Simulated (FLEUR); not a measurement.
**Energy of MnSe along an even scaling of the cell**

System: MnSe (F-43m, 2 atoms in the cell).
Method: Kohn-Sham DFT of a periodic cell, PBE, all-electron, spin-polarised (FLEUR MaX-R8.1 (later development tree)).

The 7 runs differ only in the geometry, by an even scaling of the cell at fixed fractional positions. The structure derives from an entry of the Crystallography Open Database.

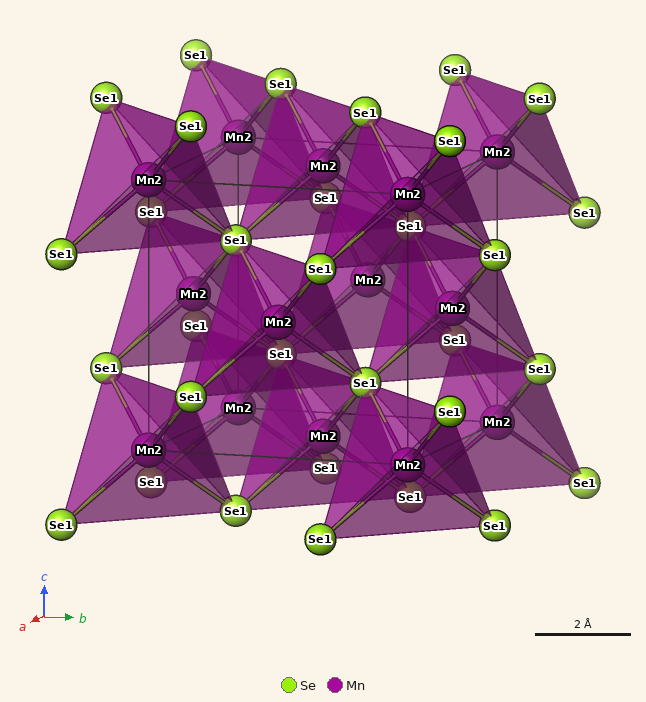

Figure 1. The structure of run 4 (polyhedral view of the cell 4 times as large as that of the calculation, set on its symmetry axes, seen slightly off an axis; polyhedra are completed across the faces of the cell; atoms are numbered from 1 in the order of the input).

### Input of run 4
```
<?xml version="1.0" encoding="UTF-8" standalone="no"?>
<fleurInput fleurInputVersion="0.39">
   <comment>
      MnSe                                                                                                
   </comment>
   <calculationSetup>
      <cutoffs Kmax="4.58" Gmax="14.2" GmaxXC="14.2" numbands="0"/>
      <scfLoop itmax="60" minDistance="0.00001" maxIterBroyd="15" imix="Anderson" alpha="0.05" precondParam="0.0" spinf="2.0" sdNocoIR="T"/>
      <coreElectrons ctail="T" frcor="F" kcrel="0" coretail_lmax="0"/>
      <xcFunctional name="pbe" relativisticCorrections="F"/>
      <magnetism jspins="2"/>
      <soc l_soc="F" theta="0.0" phi="0.0" spav="F"/>
      <expertModes spex="0" secvar="F"/>
      <geometryOptimization l_f="T" forcealpha="1.0" forcemix="BFGS" epsdisp="0.0005" epsforce="0.0002"/>
      <ldaU l_linMix="F" mixParam="0.05" spinf="1.0"/>
   </calculationSetup>
   <cell>
      <bzIntegration valenceElectrons="31.0" mode="hist" fermiSmearingEnergy="0.00183747">
         <kPointListSelection listName="default-1"/>
         <!-- k-points included here -->
         <xi:include xmlns:xi="http://www.w3.org/2001/XInclude" href="kpts.xml"> </xi:include>
      </bzIntegration>
      <!-- symmetry operations included here -->
      <xi:include xmlns:xi="http://www.w3.org/2001/XInclude" href="sym.xml"> </xi:include>
      <bulkLattice scale="1.0">
         <bravaisMatrix>
            <row-1>    0.0000000000000000     5.4991030225859996     5.4991030225859996</row-1>
            <row-2>    5.4991030225859996     0.0000000000000000     5.4991030225859996</row-2>
            <row-3>    5.4991030225859996     5.4991030225859996     0.0000000000000000</row-3>
         </bravaisMatrix>
      </bulkLattice>
   </cell>
   <atomSpecies>
      <species name="Selenium (Se)" element="Se" atomicNumber="34">
         <mtSphere radius="2.14" gridPoints="731" logIncrement="0.017"/>
         <atomicCutoffs lmax="9" lnonsphr="7"/>
         <electronConfig flipSpins="F">
            <coreConfig>(1s1/2) (2s1/2) (2p1/2) (2p3/2) (3s1/2) (3p1/2) (3p3/2)</coreConfig>
            <valenceConfig>(3d3/2) (3d5/2) (4s1/2) (4p1/2) (4p3/2)</valenceConfig>
            <stateOccupation state="(4p1/2)" spinUp="0.666667" spinDown="0.666667"/>
            <stateOccupation state="(4p3/2)" spinUp="1.333333" spinDown="1.333333"/>
         </electronConfig>
         <energyParameters s="4" p="4" d="4" f="4"/>
         <lo type="SCLO" l="2" n="3" eDeriv="0"/>
         <lo type="SCLO" l="0" n="4" eDeriv="2"/>
         <lo type="SCLO" l="1" n="4" eDeriv="2"/>
         <lo type="SCLO" l="3" n="4" eDeriv="2"/>
      </species>
      <species name="Manganese 4.000" element="Mn" atomicNumber="25">
         <mtSphere radius="2.14" gridPoints="731" logIncrement="0.017"/>
         <atomicCutoffs lmax="9" lnonsphr="7"/>
         <electronConfig flipSpins="F">
            <coreConfig>(1s1/2) (2s1/2) (2p1/2) (2p3/2)</coreConfig>
            <valenceConfig>(3s1/2) (3p1/2) (3p3/2) (4s1/2) (3d3/2) (3d5/2)</valenceConfig>
            <stateOccupation state="(3d3/2)" spinUp="1.5" spinDown="0.5"/>
            <stateOccupation state="(3d5/2)" spinUp="3.0" spinDown="0.0"/>
         </electronConfig>
         <energyParameters s="4" p="4" d="3" f="4"/>
         <lo type="SCLO" l="0" n="3" eDeriv="0"/>
         <lo type="SCLO" l="1" n="3" eDeriv="0"/>
         <lo type="SCLO" l="1" n="3" eDeriv="1"/>
         <lo type="SCLO" l="2" n="3" eDeriv="2"/>
         <lo type="SCLO" l="3" n="4" eDeriv="2"/>
      </species>
   </atomSpecies>
   <atomGroups>
      <atomGroup species="Selenium (Se)">
         <relPos label="                   1">-1.000/4.000 -1.000/4.000 -1.000/4.000</relPos>
         <force calculate="T" relaxXYZ="TTT"/>
      </atomGroup>
      <atomGroup species="Manganese 4.000">
         <relPos label="                   2">.0000000000 .0000000000 .0000000000</relPos>
         <force calculate="T" relaxXYZ="TTT"/>
      </atomGroup>
   </atomGroups>
   <output dos="F" band="F" slice="F">
      <checks vchk="F" cdinf="F"/>
      <bandDOS minEnergy="-.5*Htr" maxEnergy="0.5*Htr" sigma="0.015" storeEVData="T"/>
      <vacuumDOS vacdos="F" integ="F" star="F" nstars="0" locx1="0.0" locy1="0.0" locx2="0.0" locy2="0.0" nstm="0" tworkf="0.0"/>
      <unfoldingBand unfoldBand="F" supercellX="1" supercellY="1" supercellZ="1"/>
      <plotting iplot="0" polar="F">
         <plot TwoD="T" vec1="  1.0  0.0  0.0" vec2="  0.0  1.0  0.0" vec3="  0.0  0.0  1.0" zero="  0.0  0.0  0.0" file="plot"/>
      </plotting>
      <chargeDensitySlicing numkpt="0" minEigenval="0.0" maxEigenval="0.0" nnne="0" pallst="F"/>
      <specialOutput eonly="F"/>
      <moessbauerParams electricFieldGradient="T" isomerShift="T" coreHyperfine="T" valenceHyperfine="T"/>
      <magneticCircularDichroism mcd="F" energyLo="-10.0" energyUp="0.0"/>
   </output>
  <!-- We include the file relax.xml here to enable relaxations (see documentation) -->
  <xi:include xmlns:xi="http://www.w3.org/2001/XInclude" href="relax.xml"> <xi:fallback/> </xi:include>
</fleurInput>
```

Command:
```bash
inpgen -f crystal.txt -profile fastHighL; fleur_MPI
```

Run 3 has the same physical settings and fractional positions; its lattice vectors (Å) are:
```
   0.000000    2.890469    2.890469
   2.890469    0.000000    2.890469
   2.890469    2.890469    0.000000
```

### Results, with one run withheld

| run | volume per atom (Å³) | free energy per atom, from the lowest run given (meV) |
| --- | --- | --- |
| 1 | 23.164 | 50.81 |
| 2 | 23.656 | 34.47 |
| 3 | 24.149 | ? |
| 4 | 24.642 | 11.52 |
| 5 | 25.135 | 5.01 |
| 6 | 25.628 | 1.22 |
| 7 | 26.121 | 0.00 |

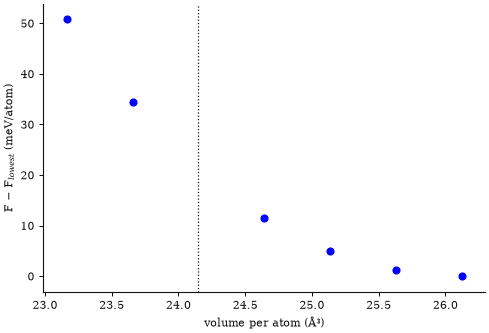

Figure 2. Free energy per atom of the runs given; the dotted line marks run 3.

What should run 3 give?

A cubic polynomial in V^(−2/3) (the Birch–Murnaghan form), fitted to the 6 runs given, misses them by at most 0.12 meV per atom. With x = V^(−2/3) − 0.11795 Å⁻², it reads F = 10.921 + 5031.3 x + 5.6391e+05 x² − 3.9984e+06 x³ (meV per atom). At run 3 it gives 21.38 meV per atom, and the run itself gives 21.30. The fit has its minimum at 26.089 Å³ per atom, where V d²F/dV² gives 43.4 GPa: the bulk modulus at this level, since symmetry fixes the shape and the positions.

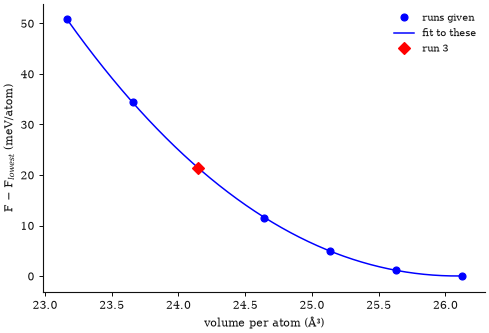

Figure 3. The fit and the withheld run.

### Output (run 3)
```
Welcome to FLEUR        (www.flapw.de)
      MaX-Release 8.1          (www.max-centre.eu)

 ========== k-point set info ==========
 Selected k-point list: default-1
 k-point list type: mesh
 8 x 8 x 8
 Number of k points: 29

 ------------Calculation Setup---------------------------
 Number of MPI-tasks      :            1
 Number of PE/node        :            1
 Number of OMP-threads    :            1
 Most efficient MPI parallelization for:
           1          29
 Additional eigenvalue parallelization possible
 Number of basis functions:          614
 Approximate size of matrices (H+S) per k-point:         0.011 GB
 --------------------------------------------------------

 Iteration:     1   Distance:       7.92911580 me/bohr^3

 Iteration:     2   Distance:       7.49452572 me/bohr^3

 Iteration:     3   Distance:       2.52798700 me/bohr^3

 Iteration:     4   Distance:       1.34114935 me/bohr^3

 Iteration:     5   Distance:       0.81562356 me/bohr^3

 Iteration:     6   Distance:       0.70884665 me/bohr^3

 Iteration:     7   Distance:       0.53906457 me/bohr^3

 Iteration:     8   Distance:       0.36876821 me/bohr^3

 Iteration:     9   Distance:       0.32653725 me/bohr^3

 Iteration:    10   Distance:       0.06047191 me/bohr^3

 Iteration:    11   Distance:       0.07003802 me/bohr^3

 Iteration:    12   Distance:       0.00647611 me/bohr^3

 Iteration:    13   Distance:       0.00433772 me/bohr^3

 Iteration:    14   Distance:       0.00071339 me/bohr^3

 Iteration:    15   Distance:       0.00011759 me/bohr^3

 Iteration:    16   Distance:       0.00011419 me/bohr^3

 Iteration:    17   Distance:       0.00009954 me/bohr^3

 Iteration:    18   Distance:       0.00004602 me/bohr^3

 Iteration:    19   Distance:       0.00001295 me/bohr^3

 Iteration:    20   Distance:       0.00000655 me/bohr^3

 ********************************************************************
 Run finished successfully
 Stop message:
   all done
 ********************************************************************
```

Wall-clock times with 2 atoms in the input: PBE equation of state (6 runs), 4.3 to 5.1 min each; PBE single point, 5.7 min. They ran on one thread of Arm Neoverse V1. This isn't a like-for-like benchmark. The hosts were shared with other jobs, which can slow a run.
